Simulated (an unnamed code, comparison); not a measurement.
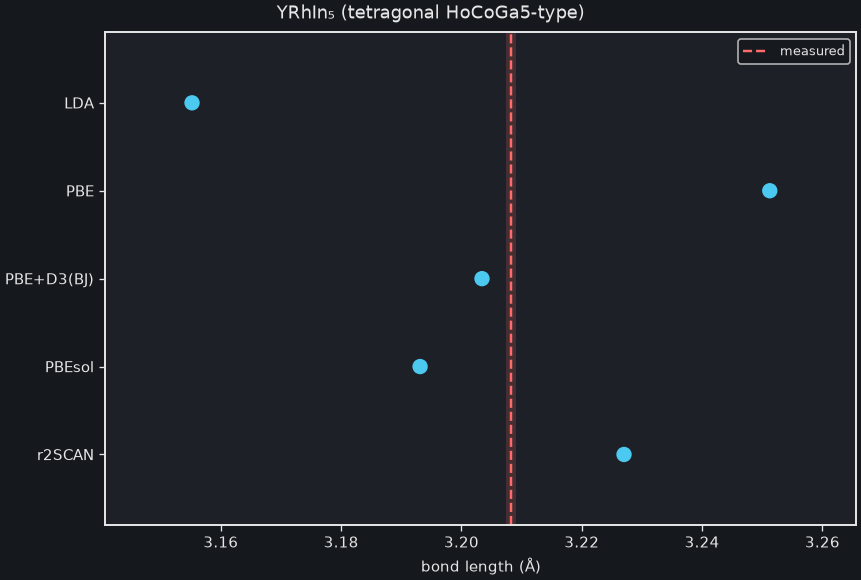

Figure. Distance Y–In(i) by several levels of theory beside the measured value for YRhIn₅ (tetragonal HoCoGa5-type), space group P4/mmm (No. 123).

The measurement: powder XRD, Rietveld; In-flux-grown crystals, powdered.

Settings: LDA: 420 eV, k mesh 8×8×6, own relaxed cell; PBE: 420 eV, k mesh 8×8×6, own relaxed cell; PBE+D3(BJ): 420 eV, k mesh 8×8×6, own relaxed cell; PBEsol: 420 eV, k mesh 8×8×6, own relaxed cell; r2SCAN: 500 eV, k mesh 8×8×6, own relaxed cell.

The measured value is 3.2082 ± 0.0008 Å. Nearest: PBE+D3(BJ). From nearest to farthest: PBE+D3(BJ) 3.203 (−0.1 %); PBEsol 3.193 (−0.5 %); r2SCAN 3.227 (+0.6 %); PBE 3.251 (+1.3 %); LDA 3.155 (−1.7 %) (values in Å). The measurement lies within the span of the levels.

How it was computed, with the unnamed code: density functional and related methods for the ideal system with static nuclei, beside a published experiment.

- measurement temperature: 300 K

Note: about the measurement and the calculation: same bond; In2 is In on site 4i, as the measured cell and bond lengths confirm; runs made as convergence tests (coarser mesh, lower cutoff, thinner slab) are left out here.

Notes kept with the whole set of runs made for this paper; some concern runs or levels that aren't shown here:
- Warning in the output of PBE, cutoff lowered to 240 eV probe on 4×4×4, PBE, cutoff lowered to 240 eV relax on 8×8×6, PBE, cutoff lowered to 240 eV tightm on 8×8×6: Warning: basis.ecutwfc = 240 eV is below the records' recommended 420 eV, and the density's cutoff is lower with it unless basis.ecutrho_ratio is high enough to keep the records' density cutoff: compare with a run at a higher cutoff
- The levels marked 'coarse k mesh' or 'cutoff lowered' are unconverged on purpose, to show what the saving costs.
- The runs used are flagged as follows: the cutoff lies below the one recommended for the datasets (PBE, cutoff lowered to 240 eV probe on 4×4×4, PBE, cutoff lowered to 240 eV relax on 8×8×6, PBE, cutoff lowered to 240 eV tightm on 8×8×6).
- The levels differ in their occupations: smearing of 0.15 eV for PBE, coarse k mesh, PBE, cutoff lowered to 240 eV; smearing of 0.1 eV for LDA, PBE, PBE+D3(BJ), PBEsol, r2SCAN.

Wall times with 7 atoms in the input, where recorded: PBE single point (3 runs), 2.4 to 10 s each on 1 to 2 threads; PBE cell relaxation (5 runs), 41 s to 5.8 min each on 1 to 2 threads; PBE+D3(BJ) cell relaxation, 93 s on 2 threads; PBEsol cell relaxation, 1.7 min on 2 threads; LDA cell relaxation, 2.2 min on 2 threads; r2SCAN cell relaxation, 3.3 min on 2 threads. They ran on Arm Neoverse V1 or Intel Xeon 6975P-C (Granite Rapids). Launch command of the longest: `dft run input.yaml --threads 1 --pin off --max-ram 2560MiB --backend cpu --events-out ev --progress --plain --runs-dir out`. Each time covers all that its run computed. The hosts were shared, and the unnamed code was a development build.
